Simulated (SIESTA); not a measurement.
# A series of single points on Sr2SnO4

System: Sr2SnO4 (7 atoms in the cell).
Method: Kohn-Sham DFT of a periodic cell, LDA, PseudoDojo 0.4 standard, converted to PSML, no spin polarisation (SIESTA 5.4.2).

The 7 runs differ only in the geometry, by an even scaling of the cell at fixed fractional positions. The structure derives from an entry of the Crystallography Open Database.

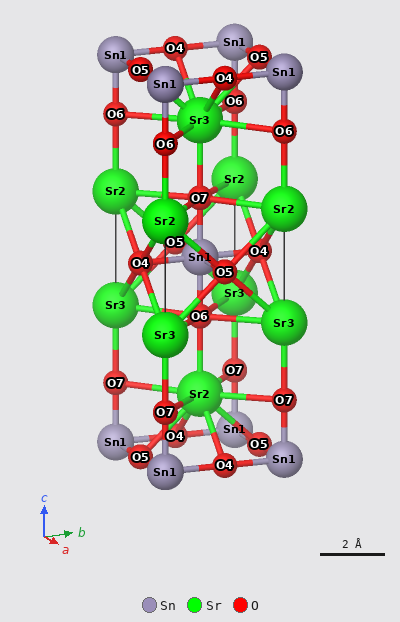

Figure 1. The structure of run 4 (ball-and-stick view of the cell 2 times as large as that of the calculation, set on its symmetry axes, seen slightly off an axis; atoms are numbered from 1 in the order of the input). An atom can appear more than once, as a periodic image.

### Input of run 4
```
SystemName                      Sr2SnO4
SystemLabel                     Sr2SnO4
NumberOfSpecies                 3
NumberOfAtoms                   7
%block ChemicalSpeciesLabel
  1  50 Sn
  2  38 Sr
  3   8 O
%endblock ChemicalSpeciesLabel

LatticeConstant                 1.0 Ang
%block LatticeVectors
    -2.0185000000     2.0185000000     6.2650000000
     2.0185000000    -2.0185000000     6.2650000000
     2.0185000000     2.0185000000    -6.2650000000
%endblock LatticeVectors
AtomicCoordinatesFormat         Fractional
%block AtomicCoordinatesAndAtomicSpecies
     0.0000000000     0.0000000000     0.0000000000  1  Sn
     0.6470000000     0.6470000000     0.0000000000  2  Sr
     0.3530000000     0.3530000000     0.0000000000  2  Sr
     0.5000000000     0.0000000000     0.5000000000  3  O
     0.0000000000     0.5000000000     0.5000000000  3  O
     0.8470000000     0.8470000000     0.0000000000  3  O
     0.1530000000     0.1530000000     0.0000000000  3  O
%endblock AtomicCoordinatesAndAtomicSpecies

%block kgrid.MonkhorstPack
    7   0   0  0.0
    0   7   0  0.0
    0   0   7  0.0
%endblock kgrid.MonkhorstPack
XC.Functional                   LDA
XC.Authors                      PW92
PAO.BasisSize                   DZP
PAO.EnergyShift                 0.003 Ry
Mesh.Cutoff                     800 Ry
OccupationFunction              FD
ElectronicTemperature           0.05 eV
MaxSCFIterations                120
SCF.MustConverge                false
SCF.Mixer.Method                Pulay
SCF.Mixer.Weight                0.25
SCF.Mixer.History               8
SCF.DM.Tolerance                5.0e-05
SCF.H.Tolerance                 1.0e-03 eV
WriteForces                     true
Charge.Mulliken                 end
%block PAO.Basis
  Sn 4
  n=5 0 2
    6.393 0.000
  n=5 1 2
    8.565 0.000
  n=4 2 2
    3.767 0.000
  n=5 2 1
    8.565
  Sr 5
  n=4 0 2
    3.905 0.000
  n=5 0 2
    9.500 0.000
  n=4 1 2
    4.631 0.000
  n=5 1 1
    9.500
  n=4 2 1
    7.000
%endblock PAO.Basis
```

Command:
```bash
siesta < Sr2SnO4.fdf > Sr2SnO4.out 2>&1
```

Run 5 differs from it as follows:
```diff
-    -2.0185000000     2.0185000000     6.2650000000
-     2.0185000000    -2.0185000000     6.2650000000
-     2.0185000000     2.0185000000    -6.2650000000
+    -2.0318679392     2.0318679392     6.3064912754
+     2.0318679392    -2.0318679392     6.3064912754
+     2.0318679392     2.0318679392    -6.3064912754
```

### Results, with one run withheld

| run | volume per atom (Å³) | free energy per atom, from the lowest run given (meV) | pressure (GPa) | gap on the mesh (eV) |
| --- | --- | --- | --- | --- |
| 1 | 13.711 | 60.96 | 15.71 | 3.72 |
| 2 | 14.003 | 36.10 | 11.67 | 3.52 |
| 3 | 14.294 | 18.25 | 8.02 | 3.34 |
| 4 | 14.586 | 6.70 | 4.74 | 3.15 |
| 5 | 14.878 | ? | ? | ? |
| 6 | 15.170 | 0.00 | −0.87 | 2.80 |
| 7 | 15.461 | 3.79 | −3.24 | 2.63 |

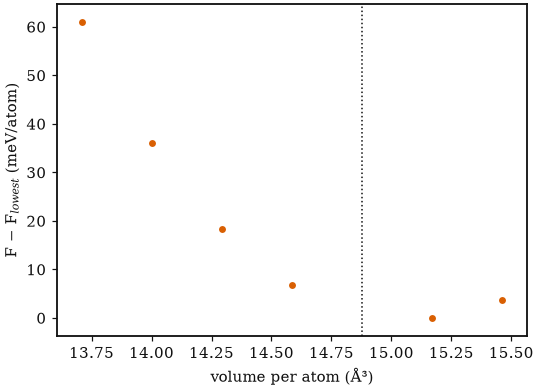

Figure 2. Free energy per atom of the runs given; the dotted line marks run 5.

Estimate the energy of run 5 from the others.

A cubic polynomial in V^(−2/3) (the Birch–Murnaghan form), fitted to the 6 runs given, misses them by at most 0.02 meV per atom. With x = V^(−2/3) − 0.16805 Å⁻², it reads F = 8.9325 + 4446.2 x + 5.3956e+05 x² + 6.4407e+05 x³ (meV per atom). At run 5 it gives 0.79 meV per atom, and the run itself gives 0.81. The slope of the fit gives a pressure −dF/dV of 1.79 GPa there, and the run prints 1.81 GPa. The fit has its minimum at 15.071 Å³ per atom, where V d²F/dV² gives 135 GPa. Cell shape and fractional positions are held, so this is the stiffness under even scaling; the relaxed bulk modulus wasn't computed. The gap on the mesh goes, without turning, from 3.72 eV in run 1 to 2.63 eV in run 7; run 5 has 2.97 eV. These are gaps of this functional on this mesh, which can miss the band edges; they aren't the measured gap.

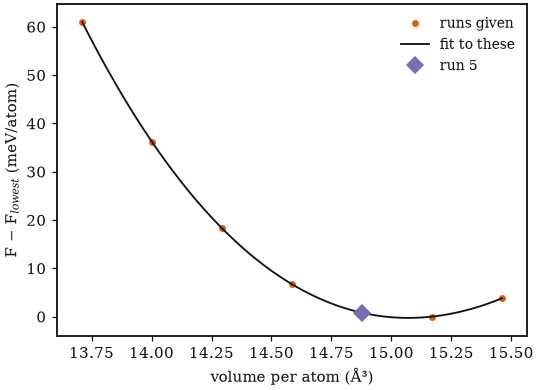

Figure 3. The fit and the withheld run.

### Some lines of the output (run 5)
```
[...]
outcell: Cell volume (Ang**3)        :    104.1451
stepf: Fermi-Dirac step function
siesta: Etot    =     -5796.365812
siesta: FreeEng =     -5796.365812
        iscf     Eharris(eV)        E_KS(eV)     FreeEng(eV)     dDmax    Ef(eV) dHmax(eV)
siesta: E_KS(eV) =            -5806.7103
siesta: E_KS - E_eggbox =     -5806.7103
siesta: Etot    =     -5806.710334
siesta: FreeEng =     -5806.710334
siesta:         Fermi =      -6.836381
siesta: Cell volume =        104.145077 Ang**3
    Orbital volume contribution        =           6.608702 eV
```

Notes: Points of doubt noted for this run: mulliken charges of long orbitals. With a small basis of atomic orbitals these values can differ much from converged plane-wave results.

Run times: 7 timed runs behind this (LDA single point; inputs of 7 atoms) needed 2.3 to 2.9 min of wall time each (median 2.5 min), on one thread of Arm Neoverse V2. The hosts were shared, so the times are rough.
